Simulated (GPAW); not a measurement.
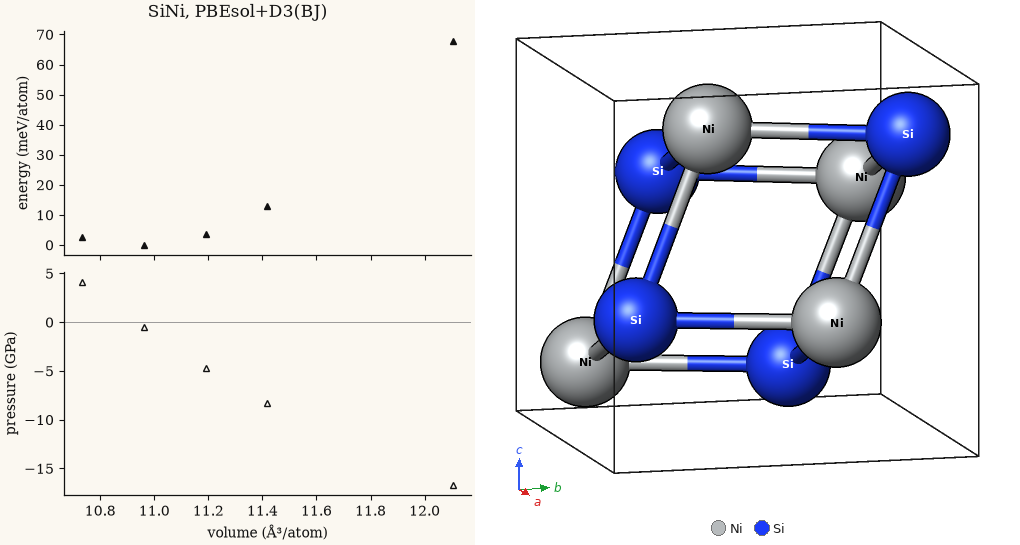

Plotted: energy and pressure against volume for SiNi, space group P2_13 (No. 198). The conventional cell is drawn beside the plot.

Cell as given: a = 4.504 Å, b = 4.504 Å, c = 4.504 Å, α = 90.00°, β = 90.00°, γ = 90.00°; 8 atoms.

Computed with GPAW 26.7.0: PAW DFT in plane waves, on a grid or in atomic orbitals, collinear spins; energies at scaled volumes of the given cell, shape and fractions fixed, counted from the fit's minimum, third-order Birch-Murnaghan fit. Level: PBEsol with D3(BJ), collinear spin.

k mesh 4×4×4; occupations Fermi–Dirac; smearing width 0.05 eV; potentials PAW data sets made by gpaw setup for the functional; wave cutoff 600 eV; program settings basis pw.

The points at volume 11.65 Å³/atom and 11.88 Å³/atom are left out of the plot. What values does the calculation give there?

| volume (Å³/atom) | energy (meV/atom) | pressure (GPa) |
| --- | --- | --- |
| 11.65 | 27.18 | −11.50 |
| 11.88 | 45.57 | −14.29 |

Caveats: coarse k mesh; the atomic fractions, and in a volume scan the shape, are frozen while scaling, which makes layered, chain and framework solids too stiff.

Run time: the PBEsol+D3(BJ) equation of state behind this (8 atoms in its input) took 11 min (wall time) on one thread of Intel Xeon 6985P-C (Granite Rapids). The host was shared with other jobs.
